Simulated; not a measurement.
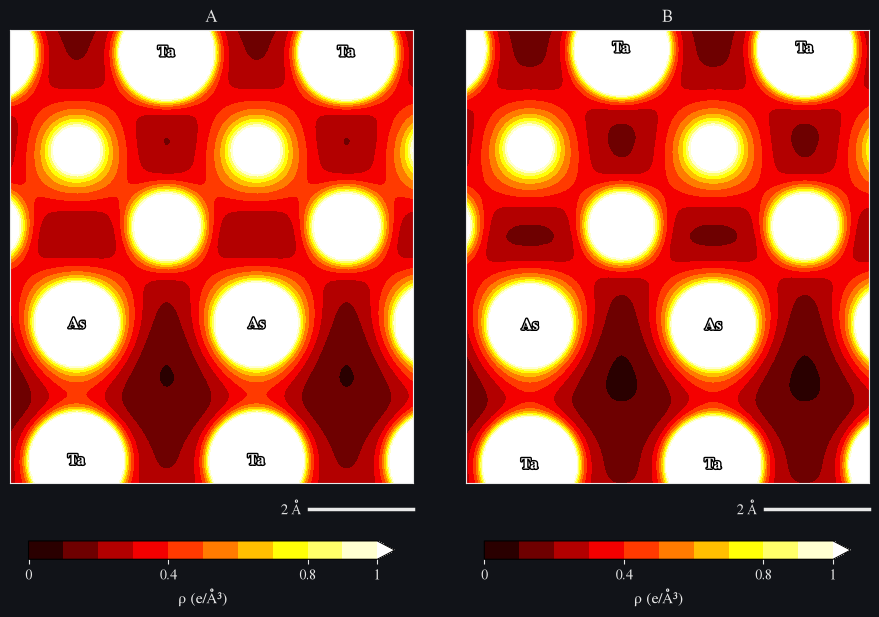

TaAs. The valence electron density of two cells that differ in size, on the (111) plane of each (indices in the axes of the calculation cell), at one length scale and on one colour scale; one has 17.4 and the other 18.4 Å³ an atom.

These are results of Kohn-Sham DFT of a periodic cell, PBEsol, built-in PAW, not measurements.

Core electrons are frozen (PAW), and the valence fields are smoothed inside the atomic spheres.

> Which is the denser cell? Describe the effect of the change.

Panel A is the smaller cell, by 6 % in volume. From the larger cell to the smaller, the shortest Ta–As contact goes from 2.66 to 2.61 Å, and the density at its midpoint from 0.39 to 0.42 e/Å³; the pressure goes from −13 to −3.8 GPa.

Wall time of the runs with 4 atoms in the input: PBEsol single point, 22 s; PBEsol band structure, 42 s. They ran on one thread of Intel Xeon at 2.3 GHz. This isn't a like-for-like benchmark. The hosts were shared with other jobs. The program was a development build.
